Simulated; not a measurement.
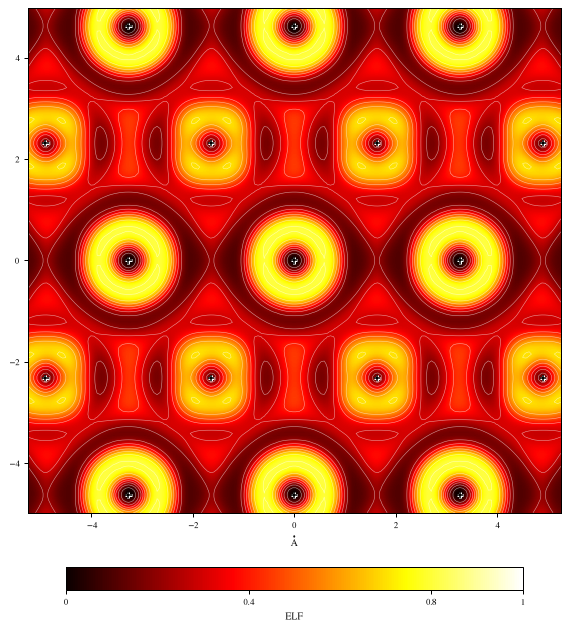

The electron localisation function on a plane through atoms (crosses mark nuclei in the plane).

The calculation used DFT, PBEsol, PAW with the program's default frozen-core files, scalar-relativistic.

Candidates:
A. ZrRu, a = 3.27 Å, b = 3.27 Å, c = 3.27 Å, α = 90.00°, β = 90.00°, γ = 90.00°. Space group Pm-3m; computed pressure about −7 GPa in this cell; computed without spin polarisation.
B. VN, a = 4.14 Å, b = 4.14 Å, c = 4.14 Å, α = 90.00°, β = 90.00°, γ = 90.00°. Space group Fm-3m; computed pressure about −15 GPa in this cell; the program warned that a starting moment wasn't kept; spin-polarised, but the moments vanished.
C. CdTe, a = 6.13 Å, b = 6.19 Å, c = 6.27 Å, α = 90.00°, β = 90.00°, γ = 90.00°. Space group Cmcm; a structure from a database of computed crystals, not necessarily the ambient phase; changed on purpose from its base cell (zz strain of +3 %, PAW files); computed pressure about −4 GPa in this cell.

> Which system is this?

Candidate A: ZrRu on the (11̄0) plane of the conventional cell, which holds Zr and Ru. Zr–Ru (2.83 Å): the ELF is about 0.25 at the midpoint (no shared electron pair shows on this line).

Time and hardware: 3 timed runs behind this (inputs of 2 to 4 atoms) took 5.8 to 43 s of wall time each, on one thread of Arm Neoverse V1 or Intel Xeon Platinum 8488C (Sapphire Rapids). The hosts were shared with other jobs. The program was a development build.
